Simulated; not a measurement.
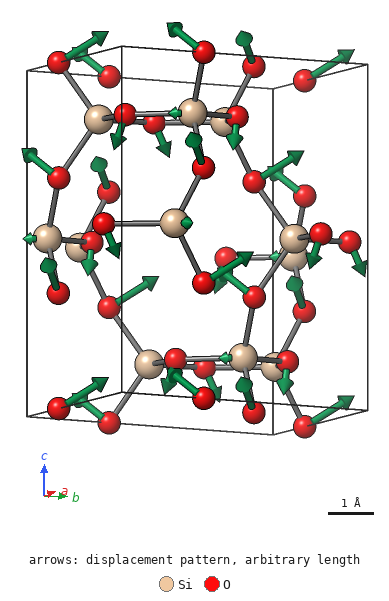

The lowest optical mode of crystalline SiO2, space group R32 (No. 155), at the zone centre. The green arrows give the relative displacements of the atoms. Style: ball-and-stick. Shown: the conventional cell (3 times the calculation's cell), from a free direction. Lengths and directions refer to the drawn axes.

Method: DFT r2SCAN, scalar-relativistic, plane waves, PAW.

Input
```yaml
crystal:
  lattice:
    - [3.9784805922, 2.2969768409, 2.6161739062]
    - [-3.9784805922, 2.2969768409, 2.6161739062]
    - [0.0, -4.5939536818, 2.6161739062]
  atoms:
    - { symbol: Si, position: [0.7153292553, 0.2846707447, 0.5] }
    - { symbol: Si, position: [0.5, 0.7153292553, 0.2846707447] }
    - { symbol: Si, position: [0.2846707447, 0.5, 0.7153292553] }
    - { symbol: O, position: [0.3095753394, 0.6904246606, 0.5] }
    - { symbol: O, position: [0.5, 0.3095753394, 0.6904246606] }
    - { symbol: O, position: [0.6904246606, 0.5, 0.3095753394] }
    - { symbol: O, position: [0.0, 0.3339617717, 0.6660382283] }
    - { symbol: O, position: [0.6660382283, 0.0, 0.3339617717] }
    - { symbol: O, position: [0.3339617717, 0.6660382283, 0.0] }
basis:
  ecutwfc: 500
kpoints:
  mp_grid: { grid: [6, 6, 6] }
hamiltonian:
  xc: r2scan
scf:
  occupations: { method: gaussian, width: 0.05 }
output:
  eigenvalues: true
phonons:
  method: fd
  supercell: [1, 1, 1]
  amplitude: 0.02
  eigenvectors: true
  dielectric: false
```

Run as
```bash
dft run input.yaml --threads 2 --pin off --max-ram 5120MiB --backend cpu --events-out ev --progress --plain --runs-dir out
```

Frequencies are those without the non-analytic (LO–TO) term.

> Is the structure stable against all modes at this point?

Yes: this softest mode has a real frequency, and so have all others here. That speaks for this wave vector alone: the rest of the zone isn't judged here. This is the A₂ mode at 5.5 meV, the lowest optical level, infrared-active by symmetry. The O–Si bond lengths don't change to first order, so for these it is a bending, tilting or sliding motion; the kinetic energy is shared as O 91 %, Si 9 %.

Cost: a run of the r2SCAN phonon calculation behind this needed 2.9 min of wall time on 2 threads of AMD EPYC 9R45 (Zen 5), with a peak memory of 1.2 GiB. The host was shared, and the program was a development build.
